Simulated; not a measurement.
## Single-point calculation, with input and output: Ga$_{2}$As$_{2}$H (part 1 of 2)

System: Ga$_{2}$As$_{2}$H (slab, 20 atoms in the cell).
Method: DFT PBE+D3(BJ), scalar-relativistic, plane waves, PAW, no spin polarisation.

The structure derives from an entry of the Crystallography Open Database. It belongs to a series of runs on one base structure; here: the slab at its places in the relaxed adsorbed structure. Figures and captions count atoms from 1; the log counts them from 0 in places.

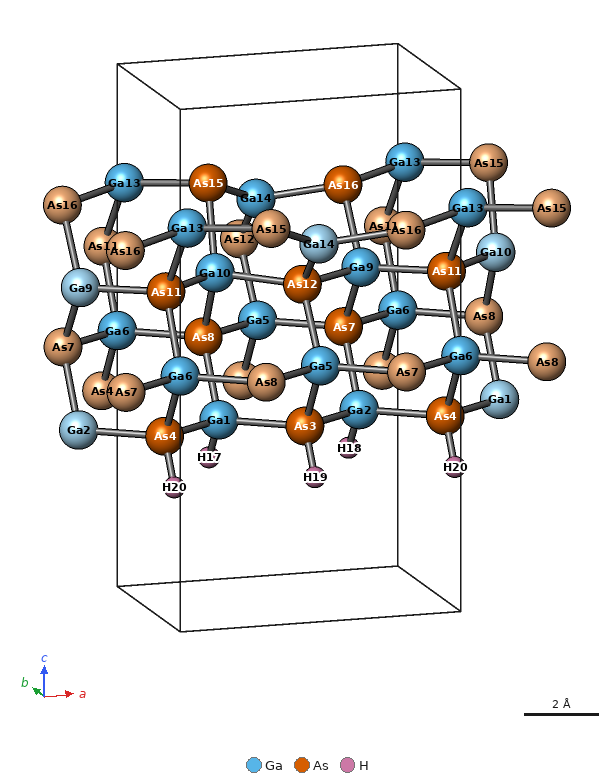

*The structure (ball-and-stick view of the cell of the calculation, with the vacuum cut short, seen slightly off an axis; neighbours outside the cell are drawn fainter; atoms are numbered from 1 in the order of the input).*

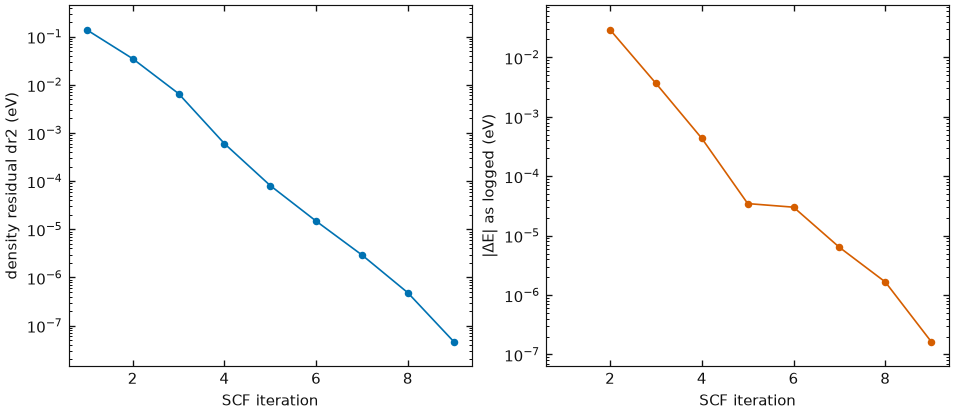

*Convergence of the self-consistent field: density residual dr2 and size of the energy change against the SCF iteration.*

The residual falls at every step.

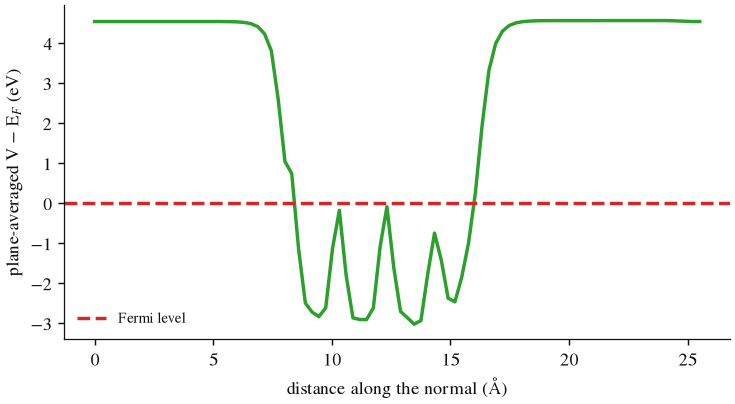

*Plane average of the electrostatic potential energy of an electron across the cell, from the Fermi level.*

The vacuum level lies 4.57 eV above the Fermi level on the upper side and 4.54 eV on the lower.

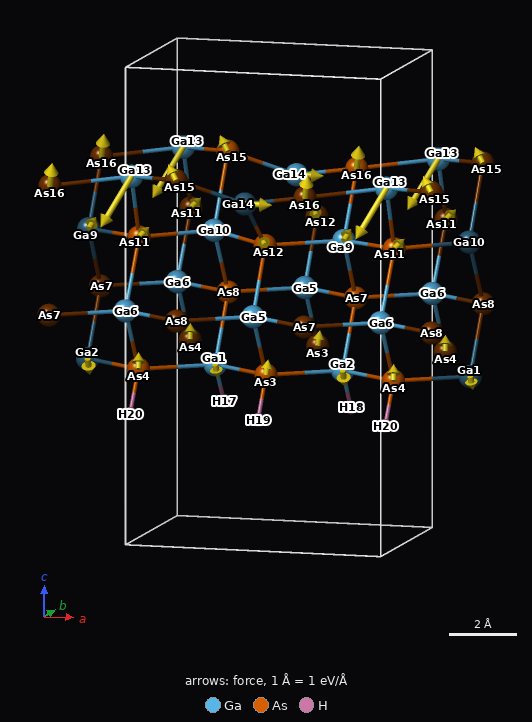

*Forces on the atoms as yellow arrows (ball-and-stick view of the cell of the calculation, with the vacuum cut short, seen slightly off an axis; neighbours outside the cell are drawn fainter; atoms are numbered from 1 in the order of the input); the smallest are left out.*

The largest act on Ga13 (1.85 eV/Å); As16 (0.86 eV/Å); Ga14 (0.84 eV/Å); Ga2 (0.66 eV/Å), among others. The geometry is not a stationary point of this energy.

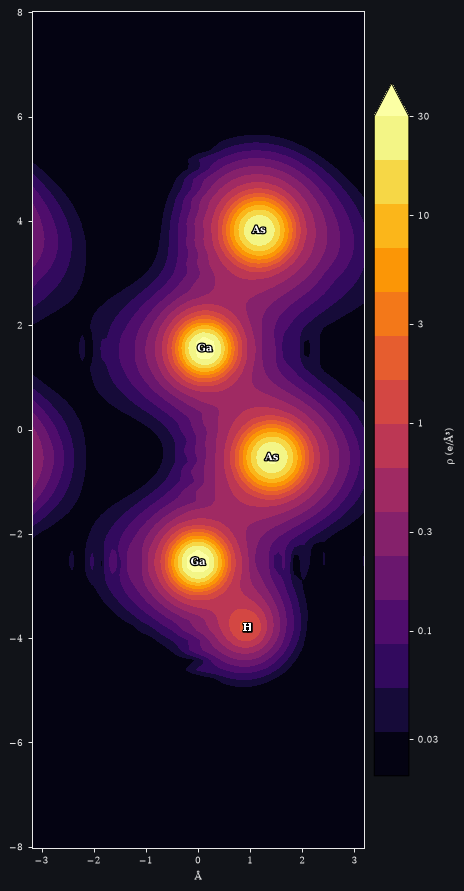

*Valence electron density on the (100) plane of the calculation cell, a cut from vacuum to vacuum.*

Atoms in the plane: Ga, As and H. Ga–H (1.57 Å): the density is about 0.9 e/Å³ at the midpoint, with its minimum of 0.78 e/Å³ about 0.9 Å from Ga. Ga–As (2.46 Å): ρ is about 0.49 e/Å³ halfway. Ga–As (2.46 Å): the density is about 0.49 e/Å³ at the midpoint. Ga–As (2.50 Å): the density is about 0.44 e/Å³ at the midpoint. The density dies away to nearly zero in the vacuum. The fields are those of the smooth PAW valence density.

The input that produced these results follows, with the program's output.

## Input
```yaml
crystal:
  lattice:
    - [8.0267119389, 0.0, 0.0]
    - [0.0, 5.6757424426, 0.0]
    - [0.0, 0.0, 25.7952136681]
  atoms:
    - { symbol: Ga, position: [0.25, 0.5, 0.3591972456] }
    - { symbol: Ga, position: [0.75, 0.5, 0.3591972456] }
    - { symbol: As, position: [0.5, 0.25, 0.3591972456] }
    - { symbol: As, position: [0.0, 0.25, 0.3591972456] }
    - { symbol: Ga, position: [0.5, 0.0, 0.4369898939] }
    - { symbol: Ga, position: [0.0, 0.0, 0.4369898939] }
    - { symbol: As, position: [0.75, 0.75, 0.4369898939] }
    - { symbol: As, position: [0.25, 0.75, 0.4369898939] }
    - { symbol: Ga, position: [0.7555292596, 0.4961447715, 0.5139622074] }
    - { symbol: Ga, position: [0.2413501059, 0.5229244952, 0.5179596453] }
    - { symbol: As, position: [0.0037428783, 0.2456136003, 0.5163633856] }
    - { symbol: As, position: [0.4941847607, 0.2638853524, 0.5125718218] }
    - { symbol: Ga, position: [0.0240944795, -0.0042972087, 0.5972842751] }
    - { symbol: Ga, position: [0.4803807831, -0.0611900806, 0.5729207891] }
    - { symbol: As, position: [0.2574798257, 0.7071386686, 0.6058606122] }
    - { symbol: As, position: [0.7512576377, 0.7649544194, 0.5902860347] }
    - { symbol: H, position: [0.2513630018, 0.6652995411, 0.3102323087] }
    - { symbol: H, position: [0.7486448397, 0.6628190065, 0.3097926048] }
    - { symbol: H, position: [0.5005854817, 0.0948484442, 0.3112720641] }
    - { symbol: H, position: [-0.0008486589, 0.0935473033, 0.3114280053] }
basis:
  ecutwfc: 420
kpoints:
  mp_grid: { grid: [2, 3, 1] }
hamiltonian:
  xc: pbe
  dispersion: d3bj
scf:
  occupations: { method: gaussian, width: 0.05 }
output:
  forces: true
  eigenvalues: true
  write_density: true
  volumetric_format: npy
efield:
  axis: 3
  dipole_correction: true
  ramp_width: 0.04
```

Command:
```bash
dft run input.yaml --threads 8 --pin off --max-ram 20480MiB --backend cpu --events-out ev --progress --plain --runs-dir out
```

## Log
```
Engine: dft, aarch64-unknown-linux-gnu
Pseudopotentials: kind: paw
Pseudopotential: Ga, paw, valence charge 13, recommended cutoff 420 eV (normal), Ga.paw
Pseudopotential: As, paw, valence charge 15, recommended cutoff 420 eV (normal), As.paw
Pseudopotential: H, paw, valence charge 1, recommended cutoff 420 eV (normal), H.paw
Functional definition: PBE
  parameter kappa = 0.804
  parameter beta = 0.06672455060314922
  exchange = pbe_x(kappa = kappa, mu = beta*pi^2/3)
  correlation = pbe_c(beta = beta)
Crystal: 20 atoms, lattice volume = 1175.167 Å³
Basis set: ecut = 420 eV, 23043 PW (Γ), exchange–correlation on 108×80×360 points (8 copies of the dense FFT grid, shifted against one another)
Bands: 137, of which v1, the nominal top of the filled ones, is band 114 counted from 1 (113 counted from 0)
Symmetry: 1 space group operations
Space group: P1 (ITA 1), of the structure as read, at distance tolerance 1.1e-4 Å
k-points: 4 of 6 (time reversal used)
Non-local potential: Ga, projectors of the file, l = 0: 2, l = 1: 2, l = 2: 3, l = 3: 1
Non-local potential: As, projectors of the file, l = 0: 2, l = 1: 2, l = 2: 3, l = 3: 1
Non-local potential: H, projectors of the file, l = 0: 2, l = 1: 1
PAW form: soft (Blöchl's): semilocal exchange-correlation on the pseudo side does not see the compensation charge
PAW one-centre angular grid: Ga, 590 points (default); XC on 64 Gauss nodes
PAW one-centre angular grid: As, 590 points (default); XC on 64 Gauss nodes
PAW one-centre angular grid: H, 110 points (default); XC on 64 Gauss nodes
Initial density: superposition of atomic densities (neutral atoms: chi_scale 0, normalization atom), corrected by the library's trained network
Initial wavefunctions: pseudopotential atomic-orbital guess
Functional: x = pbe(κ = 0.804, μ = 0.2195149727645171), c = pbe(β = 0.06672455060314922)
SCF iter   1: F=—  HF=-69181.823617 eV  |F-HF|=—  |Δ(HF+E_count)|=         —  Δρ=2.08e-3  dr2=1.38e-1  ethr=1.77e-3  p=-0.008 e·Å  D=-1.30e-3 V/Å  ΔV_dip=0.03 eV  dr2_dipole=1.06e-3  V_vac-E_F(+/−)=4.59/4.56 eV  ⟨swp⟩=5.8  Hψ=1984  notcnv=0  defer=41
efield: sawtooth ramp at fractional position 0.9378 (placed from the atoms, in the widest stretch of the axis that holds none; the zero of the levels goes with the place), width 0.0400; the density the first Hamiltonian is built on has a dipole p = -0.008 e·Å; the dipole correction subtracts the counter field D = -1.30e-3 V/Å, which shifts the + side's vacuum level by +0.03 eV against the − side's; the planar-averaged density in the ramp window peaks in size at 4.4e-6 e/Å³
preconditioner: auto → Resta (q_TF=auto, 2.076 Å⁻¹)  ε∞=1.9  [insulator: Δε(μ)=0.276 eV  Ē_g=13.864 eV  σ=0.050 eV  W_gap=1.00  n_scr=178 (ndim 8)  ℏωp=13.2 eV  f_vac=0.631  D(μ)=0.00/eV (n_scr^D=0)  ε∞_Penn≈1.9  vacuum switching on, ρ_ref=1.4e-2 e/Å³]
SCF iter   2: F=—  HF=-69181.794616 eV  |F-HF|=—  |Δ(HF+E_count)|=   2.90e-2  Δρ=9.54e-4  dr2=3.48e-2  ethr=6.07e-5  p=0.022 e·Å  D=3.39e-3 V/Å  ΔV_dip=-0.09 eV  dr2_dipole=3.42e-3  V_vac-E_F(+/−)=4.54/4.63 eV  ⟨swp⟩=3.0  Hψ=980  notcnv=0  defer=62
preconditioner: auto → LDOS  [insulator: Δε(μ)=0.129 eV  Ē_g=13.862 eV  σ=0.050 eV  W_gap=0.93  n_scr=178 (ndim 8)  ℏωp=13.2 eV  f_vac=0.630  D(μ)=1.42/eV (n_scr^D=2)  ε∞_Penn≈1.9  β→1.0]
SCF iter   3: F=—  HF=-69181.790973 eV  |F-HF|=—  |Δ(HF+E_count)|=   3.64e-3  Δρ=3.93e-4  dr2=6.56e-3  ethr=1.52e-5  p=-0.011 e·Å  D=-1.72e-3 V/Å  ΔV_dip=0.04 eV  dr2_dipole=6.10e-4  V_vac-E_F(+/−)=4.58/4.53 eV  ⟨swp⟩=2.0  Hψ=832  notcnv=0  defer=62
SCF iter   4: F=—  HF=-69181.790541 eV  |F-HF|=—  |Δ(HF+E_count)|=   4.32e-4  Δρ=1.50e-4  dr2=6.01e-4  ethr=2.88e-6  p=-0.005 e·Å  D=-8.44e-4 V/Å  ΔV_dip=0.02 eV  dr2_dipole=6.02e-9  V_vac-E_F(+/−)=4.56/4.54 eV  ⟨swp⟩=2.0  Hψ=802  notcnv=0  defer=62
SCF iter   5: F=—  HF=-69181.790575 eV  |F-HF|=—  |Δ(HF+E_count)|=   3.46e-5  Δρ=5.14e-5  dr2=8.09e-5  ethr=2.64e-7  p=-0.006 e·Å  D=-9.75e-4 V/Å  ΔV_dip=0.03 eV  dr2_dipole=5.59e-6  V_vac-E_F(+/−)=4.57/4.54 eV  ⟨swp⟩=2.0  Hψ=782  notcnv=0  defer=62
SCF iter   6: F=—  HF=-69181.790606 eV  |F-HF|=—  |Δ(HF+E_count)|=   3.01e-5  Δρ=2.52e-5  dr2=1.48e-5  ethr=3.55e-8  p=-0.006 e·Å  D=-9.10e-4 V/Å  ΔV_dip=0.02 eV  dr2_dipole=7.63e-8  V_vac-E_F(+/−)=4.57/4.54 eV  ⟨swp⟩=2.0  Hψ=865  notcnv=0  defer=62
SCF iter   7: F=—  HF=-69181.790612 eV  |F-HF|=—  |Δ(HF+E_count)|=   6.35e-6  Δρ=1.02e-5  dr2=2.93e-6  ethr=6.47e-9  p=-0.006 e·Å  D=-9.59e-4 V/Å  ΔV_dip=0.02 eV  dr2_dipole=2.98e-7  V_vac-E_F(+/−)=4.57/4.54 eV  ⟨swp⟩=2.0  Hψ=709  notcnv=0  defer=62
SCF iter   8: F=—  HF=-69181.790614 eV  |F-HF|=—  |Δ(HF+E_count)|=   1.66e-6  Δρ=3.85e-6  dr2=4.82e-7  ethr=1.28e-9  p=-0.006 e·Å  D=-9.30e-4 V/Å  ΔV_dip=0.02 eV  dr2_dipole=3.72e-11  V_vac-E_F(+/−)=4.57/4.54 eV  ⟨swp⟩=2.0  Hψ=783  notcnv=0  defer=62
SCF iter   9: F=-69181.790614 eV  HF=-69181.790614 eV  |F-HF|=8.88e-8  |Δ(HF+E_count)|=   1.65e-7  Δρ=1.44e-6  dr2=4.68e-8  ethr=4.39e-11  p=-0.006 e·Å  D=-9.43e-4 V/Å  ΔV_dip=0.02 eV  dr2_dipole=6.97e-9  V_vac-E_F(+/−)=4.57/4.54 eV  ⟨swp⟩=14.2  Hψ=2714  notcnv=0
SCF 1 converged in 9 iterations: F = -69181.790614 eV  dr2 = 4.68e-8
  greatest PAW one-centre occupation: 0.999 electrons in one spin orbital (limit 2), on the As atom at site 14 (counted from 0), in its partial waves of l = 2
SCF converged after 9 iterations
Free energy (F): -69181.790614 eV
Harris-Foulkes:  -69181.790614 eV  (|F-HF|=8.88e-8)
Internal energy: -69181.789633 eV  (E = F + TS)
E sigma→0 (E₀):  -69181.790123 eV
Entropy (-TS):   -0.000981 eV (-0.049 meV/atom)
Fermi energy:    -0.521569 eV
Dipole field:    D = -0.000896 V/Å  (p = -0.005822 e·Å, saw-weighted, corrected)
Work function:   Φ+ = 4.5661 eV   Φ− = 4.5429 eV
Levels:          The Fermi level and band energies are counted from a zero that moves with the ramp; work functions are not
```

Timing: the PBE+D3(BJ) single point behind this (20 atoms in its input) needed 9.8 s (wall time) on 8 threads of Arm Neoverse V1, with a peak memory of 2.5 GiB. The host was shared, and the program was a development build.
